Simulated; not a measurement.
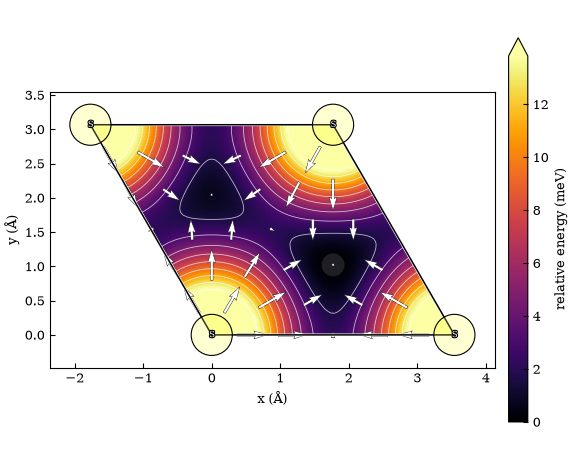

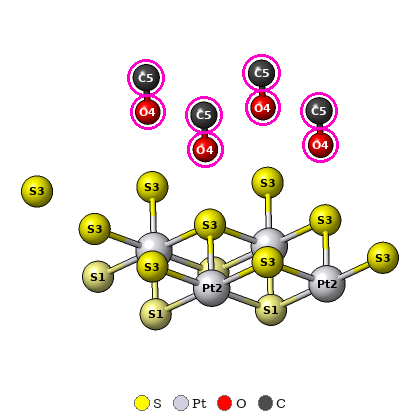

Energy landscape of CO on a two-dimensional sheet of PtS₂ (1T type) (3 atoms of substrate and one adsorbate in a 1 × 1 cell). CO (O end down) is moved over the surface cell at a fixed height above a rigid substrate; the origin of the map has the adsorbate above S3; the height is held at 3.40 Å. Places are given modulo a cell vector. The map is drawn in real space over the plane of the surface. The grid has 6 × 6 points; 10 points were computed and 26 follow by symmetry. All energies are given in meV relative to the lowest grid point. With one adsorbate in each 1 × 1 cell, its nearest image is 3.5 Å away, so neighbouring adsorbates interact. At a fixed height the lowest place need not be the adsorption site. Theory: DFT PBE+D3(BJ), scalar-relativistic, plane waves, PAW. Settings: cutoff 420 eV, k-mesh 9×9×1, gaussian smearing 0.05 eV, no spin polarisation.

Drawn: a smooth colour map with a few white contour lines, arrows along the force (downhill), their lengths compressed, labelled circles for the atoms of the top layer and small ones for the second layer, the outline of one cell of the plane, one colour for all values above the top of the scale. Between grid points the surface is interpolated. The second picture is the structure at the lowest point; rings mark the moved atoms.

Summarise what can be read from the map.

The lowest grid point is at a threefold hollow over a second-layer Pt atom, (4/6, 2/6) of the cell vectors. A higher local minimum lies near a threefold hollow over a third-layer S atom, (2/6, 4/6) of the cell vectors (0.8 meV above the lowest at that grid point). The highest grid point, the top site over a surface S atom, (0/6, 0/6) of the cell vectors, lies 20.4 meV above the lowest. On the interpolated surface the easiest way out of the lowest well to the well at a threefold hollow over a third-layer S atom, (2/6, 4/6) of the cell vectors passes a barrier of about 2.1 meV.

The values on the grid:

```
second ↓, first →   0/6   1/6  2/6  3/6  4/6   5/6
              5/6  15.5   8.7  2.5  2.5  8.7  15.5
              4/6   6.3   2.5  0.8  2.5  6.3   8.5
              3/6   2.1   2.5  2.5  2.1  2.0   2.0
              2/6   6.3   8.7  6.3  2.0  0.0   2.0
              1/6  15.5  15.5  8.5  2.0  2.0   8.5
              0/6  20.4  15.5  6.3  2.1  6.3  15.5
```

The whole map (10 points run) took 3 min on 1 thread of Arm Neoverse V2, on a shared host.

PAW datasets: the set soft_1.
